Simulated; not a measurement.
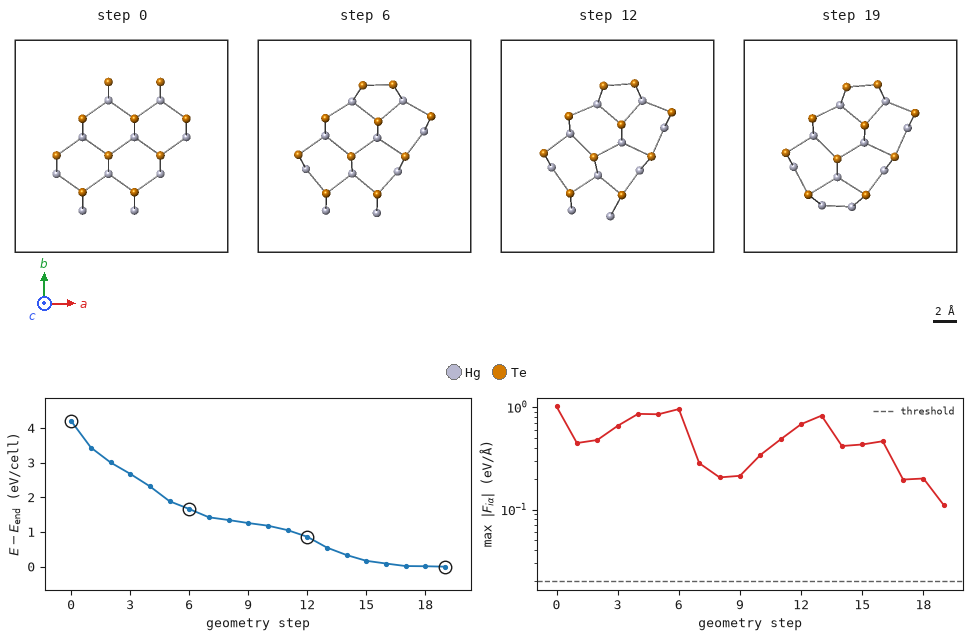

Frames of a relaxation of a wire of composition HgTe, marked on the history of the run. The picture is a ball-and-stick view of the cell of the calculation, with the vacuum cut short, seen along the c axis.

Case: wire along [1 1 0], 20 atoms a period.

The calculation used DFT PBEsol, scalar-relativistic, plane waves, PAW.

Input file:
```yaml
crystal:
  lattice:
    - [20.5, 0.0, 0.0]
    - [0.0, 20.7, 0.0]
    - [0.0, 0.0, 4.6028626454]
  atoms:
    - { symbol: Hg, position: [0.5561324713, 0.5393081569, 0.0], spin: 0.3 }
    - { symbol: Hg, position: [0.5561324713, 0.2248429019, 0.0], spin: 0.3 }
    - { symbol: Te, position: [0.5561324713, 0.6179244706, 0.5], spin: 0.3 }
    - { symbol: Te, position: [0.5561324713, 0.3034592156, 0.5], spin: 0.3 }
    - { symbol: Hg, position: [0.4438675287, 0.6965407844, 0.5], spin: 0.3 }
    - { symbol: Hg, position: [0.4438675287, 0.3820755294, 0.5], spin: 0.3 }
    - { symbol: Te, position: [0.2193376436, 0.4606918431, 0.0], spin: 0.3 }
    - { symbol: Te, position: [0.6683974139, 0.7751570981, 0.0], spin: 0.3 }
    - { symbol: Te, position: [0.6683974139, 0.4606918431, 0.0], spin: 0.3 }
    - { symbol: Hg, position: [0.2193376436, 0.3820755294, 0.5], spin: 0.3 }
    - { symbol: Hg, position: [0.6683974139, 0.6965407844, 0.5], spin: 0.3 }
    - { symbol: Hg, position: [0.6683974139, 0.3820755294, 0.5], spin: 0.3 }
    - { symbol: Te, position: [0.4438675287, 0.7751570981, 0.0], spin: 0.3 }
    - { symbol: Te, position: [0.4438675287, 0.4606918431, 0.0], spin: 0.3 }
    - { symbol: Hg, position: [0.3316025861, 0.5393081569, 0.0], spin: 0.3 }
    - { symbol: Hg, position: [0.3316025861, 0.2248429019, 0.0], spin: 0.3 }
    - { symbol: Hg, position: [0.7806623564, 0.5393081569, 0.0], spin: 0.3 }
    - { symbol: Te, position: [0.3316025861, 0.6179244706, 0.5], spin: 0.3 }
    - { symbol: Te, position: [0.3316025861, 0.3034592156, 0.5], spin: 0.3 }
    - { symbol: Te, position: [0.7806623564, 0.6179244706, 0.5], spin: 0.3 }
basis:
  ecutwfc: 420
kpoints:
  mp_grid: { grid: [1, 1, 12] }
hamiltonian:
  xc: pbesol
scf:
  occupations: { method: gaussian, width: 0.05 }
  lower_state_search: "off"
output:
  forces: true
  stress: true
  eigenvalues: true
  populations: true
  write_density: true
  write_potential: true
  elf: true
  volumetric_format: npy
magnetization:
  spin_polarized: true
relax:
  adjacent_minimum: "off"
  f_tol: 0.02
  max_steps: 45
  cell: { fix: [a, b, alpha, beta, gamma], stress_tol: 0.03 }
```

Launched with:
```bash
dft run input.yaml --threads 4 --pin off --max-ram 11264MiB --backend cpu --events-out ev --progress --plain --runs-dir out
```

Question: What happens along the run?

Answer: The run was cut off at its time limit before it had confirmed the relaxation, so the last structure need not be the relaxed one. The energy falls by 4.202 eV per cell of the calculation in 19 geometry steps. Largest force component: 1 eV/Å at the start, 0.11 eV/Å at the end. The largest move relative to the centre of the atoms is that of Hg2, 1.08 Å. By element the largest moves are Hg 1.08 Å, Te 1.06 Å. Along the periodic axis the drawn cell goes c 4.603 → 4.627 Å (+0.5 %). Some distances before and after: Hg2–Hg16 4.603 → 2.648 Å, Te8–Te13 4.603 → 2.767 Å, Hg6–Te19 2.819 → 3.021 Å, Te4–Hg6 2.819 → 2.988 Å. New bonds form, among them: Hg2–Hg16 (4.60 → 2.65 Å), Te8–Te13 (4.60 → 2.77 Å). Bond angles that change, for instance: Hg6–Te19–Hg16 109.5° → 78.4°, Hg2–Te4–Hg6 109.5° → 79.8°, Hg1–Te9–Hg12 109.5° → 83.1°. The program noted that the starting moments weren't kept. From step 0 to 6: Te13 moves most (1.04 Å), energy −2.538 eV per cell of the calculation. From step 6 to 12: Hg2 moves most (0.89 Å), energy −0.801 eV per cell of the calculation. From step 12 to 19: Hg2 moves most (0.84 Å), energy −0.863 eV per cell of the calculation.

Run time: the PBEsol cell relaxation behind this (20 atoms in its input) was stopped at its time limit after 40 min of wall time on 4 threads of AMD EPYC 9R45 (Zen 5), with a peak memory of 9.2 GiB. The host was shared, and the program was a development build.
